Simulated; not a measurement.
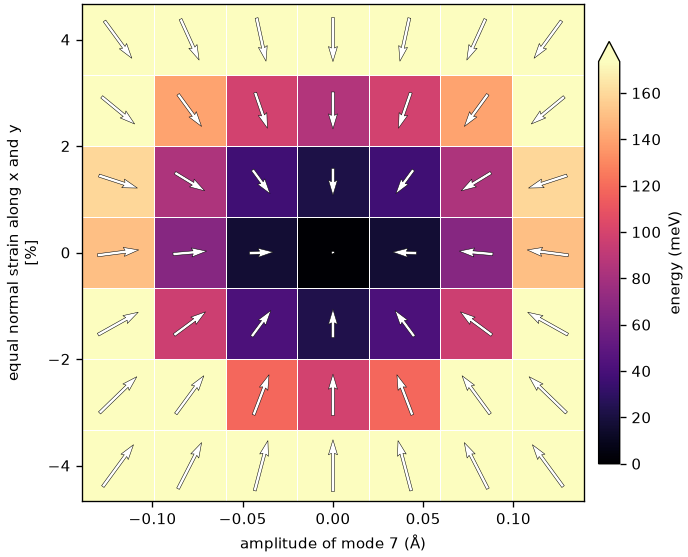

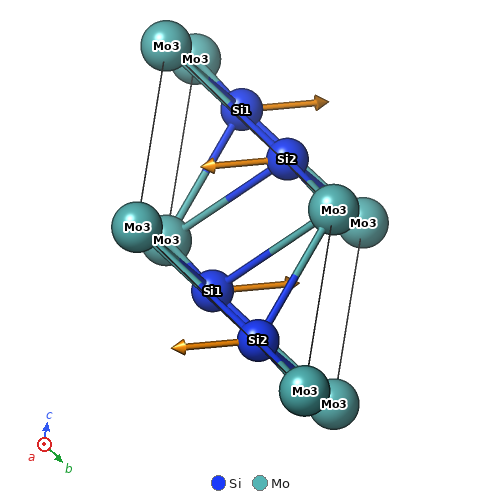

Energy landscape of Si2Mo (I4/mmm, No. 139; 3 atoms in the cell). 
- The energy is mapped over a normal mode and a strain (zone-centre modes of the 3-atom cell of this scan) (x along [1 0 0], y along [0 1 0], z along [0 0 1] of the conventional cell).
- The first coordinate is: amplitude of mode 7 (320 cm⁻¹), largest displacement in the unstrained cell; the second: equal normal strain along x and y.
- Nothing is relaxed (the pattern is fixed in fractional coordinates).
- The scan uses a 7 × 7 grid; 28 points were computed and 21 follow by symmetry.
- Points are written as (first, second).
- Energies: meV per cell, counted from the lowest grid point.
- All numbers below come from an electronic-structure code, DFT PBE, scalar-relativistic, plane waves, PAW. Settings: cutoff 420 eV, k-mesh 18×18×18, gaussian smearing 0.15 eV, no spin polarisation.

In the figure: one coloured cell a grid point, arrows along the force (downhill), their lengths compressed, one colour for all values above the top of the scale. The second picture is the structure at the lowest point

### Summarise what can be read from the map.

The lowest grid point is at (0.000 Å, 0.00 %). It is the only kind of minimum in the scanned range. The highest grid point, (−0.119 Å, −4.00 %), lies 420 meV above the lowest.

Each point was launched as `dft run input.yaml --threads 2 --pin off --max-ram 4096MiB --backend cpu --events-out ev --progress --plain --runs-dir out`. The whole map (28 points run) took 9.1 min on 2 threads of Arm Neoverse V2, with other jobs on the host.

PAW datasets: the set soft_1.
